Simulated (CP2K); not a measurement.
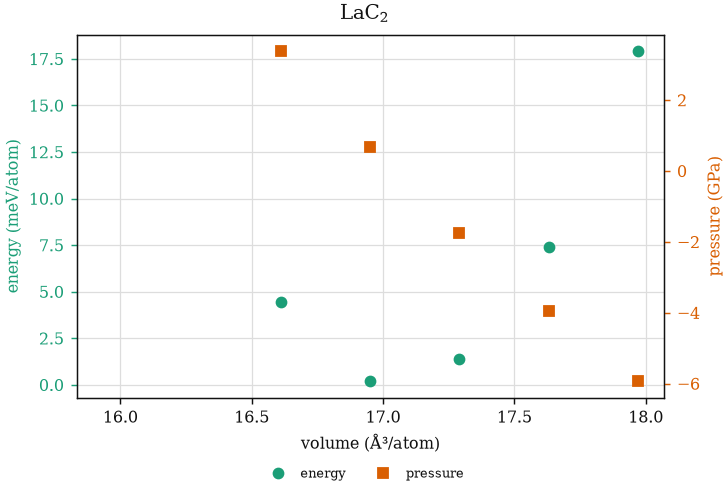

The plot gives the computed energy and pressure against volume for LaC₂, space group I4/mmm (No. 139).

Structure:
```cif
data_structure
_symmetry_space_group_name_H-M 'P 1'
_symmetry_Int_Tables_number 1
_cell_length_a 4.3053
_cell_length_b 4.3053
_cell_length_c 4.3053
_cell_angle_alpha 125.629
_cell_angle_beta 125.629
_cell_angle_gamma 80.499
_cell_volume 50.86
loop_
_atom_site_label
_atom_site_type_symbol
_atom_site_fract_x
_atom_site_fract_y
_atom_site_fract_z
_atom_site_occupancy
La1 La 0.00000 0.00000 0.00000 1
C1 C 0.59700 0.59700 0.00000 1
C2 C 0.40300 0.40300 0.00000 1
```

Method: DFT in Gaussian orbitals with a plane-wave density, no spin polarisation; energies at scaled volumes of the given cell, shape and fractions fixed, counted from the fit's minimum, third-order Birch-Murnaghan fit (CP2K 2026.2). Level: PBEsol.

- k mesh: 10×10×10
- occupations: Fermi–Dirac
- smearing width: 0.05 eV
- potentials: GTH PBE with UZH TZVP basis
- density cutoff: 6123 eV
- program settings: ngrids 4, basis sets La TZVP-MOLOPT-SR-GTH-q11, basis sets C TZVP-MOLOPT-PBE-GTH-q4, cutoff ry 450 Ry, rel cutoff ry 60 Ry

The points at volume 15.93 Å³/atom and 16.27 Å³/atom are left out of the plot. What values does the calculation give there?

```tsv
volume (Å³/atom)	energy (meV/atom)	pressure (GPa)
15.93	31.52	9.63
16.27	14.67	6.35
```

Keep in mind: the atomic fractions, and in a volume scan the shape, are frozen while scaling, which makes layered, chain and framework solids too stiff.

The PBEsol equation of state behind this (3 atoms in its input) took 19 min of wall time on one thread of Intel Xeon 6975P-C (Granite Rapids). The host was shared, so the time is rough.
